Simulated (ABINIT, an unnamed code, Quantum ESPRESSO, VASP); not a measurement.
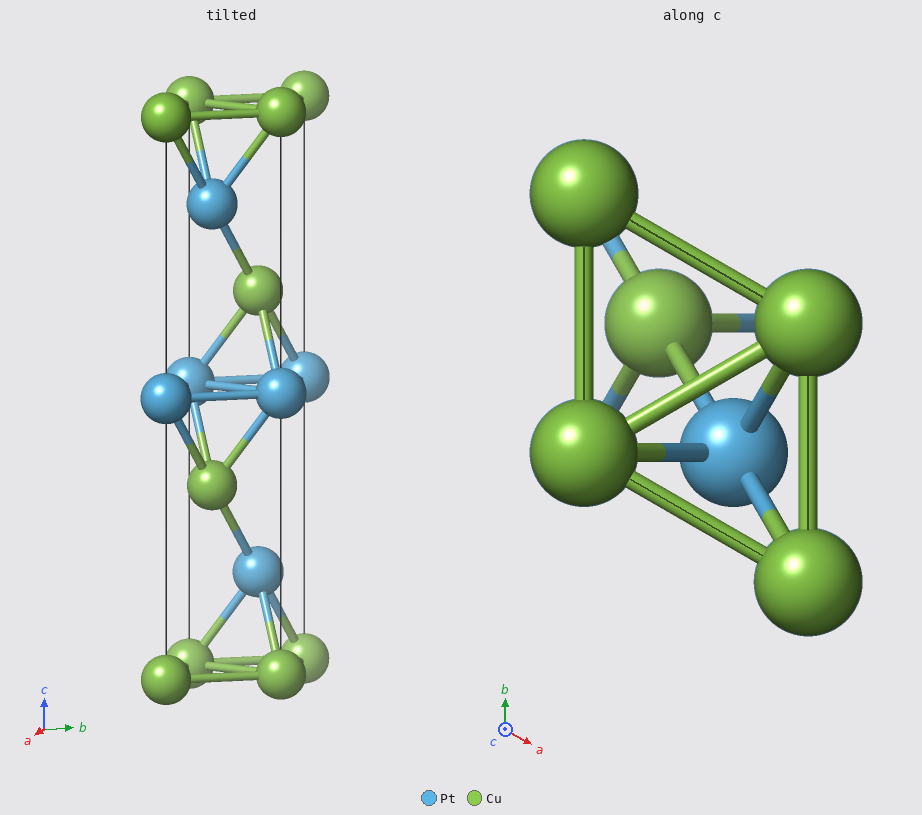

CuPt, space group R-3m (No. 166), a = 2.725 Å, b = 2.725 Å, c = 12.733 Å, α = 90.00°, β = 90.00°, γ = 120.00° (13.64 Å³/atom). The crystal in a ball-and-stick representation, seen slightly off an axis and along the c axis. Atoms at the boundary of the conventional unit cell (the box) are drawn once for each face, edge or corner they touch. The cell is a structure listed in the Materials Project. It needn't be the stable form of this composition.

The cell was scaled uniformly, at fixed shape and fractional positions, in five programs or potential sets. Alike in all runs: functional PBE; k mesh 11 × 11 × 11 on the run's cell of 2 atoms; occupations fermi-dirac, width 0.05 eV; no spin polarisation; no spin-orbit coupling.

Energies from Quantum ESPRESSO (SSSP 1.3 efficiency):

| volume (Å³/atom) | E − E(lowest point) (meV/atom) |
| --- | --- |
| 12.825 | 71.69 |
| 13.098 | 40.19 |
| 13.371 | 18.46 |
| 13.644 | 5.40 |
| 13.916 | 0.00 |
| 14.189 | 1.38 |
| 14.462 | 8.78 |

What equilibrium volume and bulk modulus do these points give?

Answer. V0 = 13.99 Å³/atom, B0 = 197 GPa and B0′ = 5.2. V0 lies 2.6 % above the volume of the cell as given.

The same fit in all programs:

| program | V0 (Å³/atom) | B0 (GPa) | B0′ |
| --- | --- | --- | --- |
| Quantum ESPRESSO (SSSP 1.3 efficiency) | 13.99 | 197 | 5.2 |
| VASP (PBE potentials, release 64 Pt, Cu) | 14.02 | 195 | 5.3 |
| unnamed code (unnamed-code PAW soft_1) | 14.01 | 197 | 5.3 |
| ABINIT (JTH PAW PBE v2.0) | 14.03 | 196 | 5.4 |
| unnamed-code LAPW (all-electron) | ? | ? | ? |

Estimate the row of unnamed-code LAPW (all-electron).

Answer. V0 = 14.01 Å³/atom, B0 = 196 GPa and B0′ = 5.2. The other rows span 13.99 to 14.03 Å³/atom and 195 to 197 GPa.

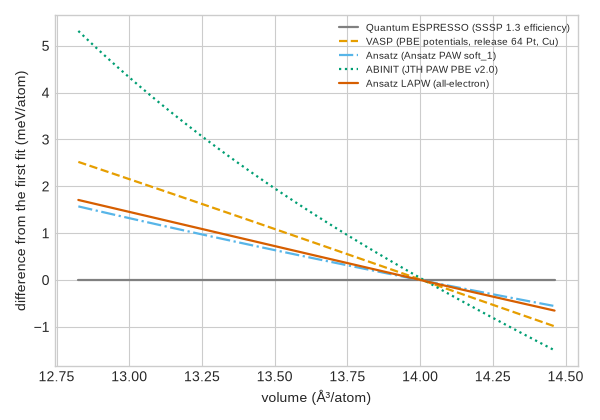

Each fitted curve, counted from its own minimum, less that of Quantum ESPRESSO (SSSP 1.3 efficiency). With one functional throughout, the spread comes from potentials, basis sets and numerical settings; B0′ is uncertain by a few tenths over so narrow a range.

Caveat: the cell was scaled at fixed shape and fractional positions, which overstates the stiffness of a crystal with free parameters, most of all of layers and chains.

Wall time of the runs with 2 atoms in the input: PBE equation of state in the unnamed code (2 runs), 33 s to 6.1 min each on one thread. They ran on various Arm Neoverse and Intel Xeon processors. The hosts were shared with other jobs. The unnamed code was a development build. Quantum ESPRESSO was version 7.5.
